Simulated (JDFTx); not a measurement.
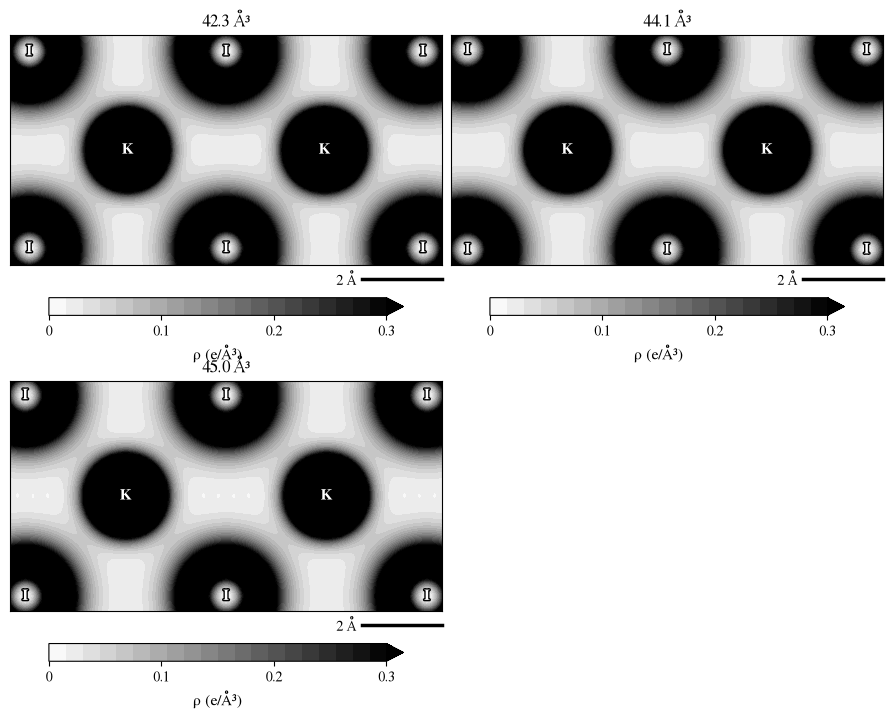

KI. The valence charge density (pseudo) of cells scaled evenly to different volumes (given per atom above each panel), on the (101) plane of each (indices in the axes of the cell below), at one length scale and on one colour scale.

The calculation used JDFTx 1.7.0 (patched build), Kohn-Sham DFT of a periodic cell, PBEsol, PseudoDojo-SR-PBEsol-0.4.1-standard.

In a pseudopotential calculation such maps are meaningful between the atoms, not at the nuclei.

The largest cell:

```
I K
1.0
     0.00000    3.57926    3.57926
     3.57926    0.00000    3.57926
     3.57926    3.57926    0.00000
I K
1 1
Direct
  0.50000 0.50000 0.50000
  0.00000 0.00000 0.00000
```

| volume (Å³/atom) | K–I contact in the plane (Å) | ρ at its midpoint (e/Å³) | pressure (GPa) | gap on the mesh (eV) | 
| --- | --- | --- | --- | --- |
| 42.33 | 3.485 | 0.092 | 0.2 | 3.90 | 
| 43.21 | 3.509 | ? | ? | ? | 
| 44.09 | 3.533 | 0.085 | −0.3 | 3.82 | 
| 44.97 | 3.556 | 0.082 | −0.5 | 3.77 | 
| 45.85 | 3.579 | 0.079 | −0.7 | 3.74 | 

### Estimate the missing row, and compare with the calculation.

Over the known rows ln ρ falls by 1.62 per Å of K–I distance (a least-squares line), which gives 0.088 e/Å³ at 3.509 Å; the calculation gives 0.089 e/Å³. For the pressure, a straight line in volume between the neighbouring rows gives 0.0 GPa; the calculation gives −0.1. For the gap on the mesh, a straight line in volume between the neighbouring rows gives 3.86 eV; the calculation gives 3.86.

Run times: 5 timed runs behind this (PBEsol equation of state; inputs of 2 atoms) took 2.4 to 2.6 min of wall time each (median 2.5 min), on one thread of Intel Xeon Platinum 8375C (Ice Lake). Launch command: `jdftx -c 1 -i KI.in -o KI.out`. The hosts were shared, so the times are rough.
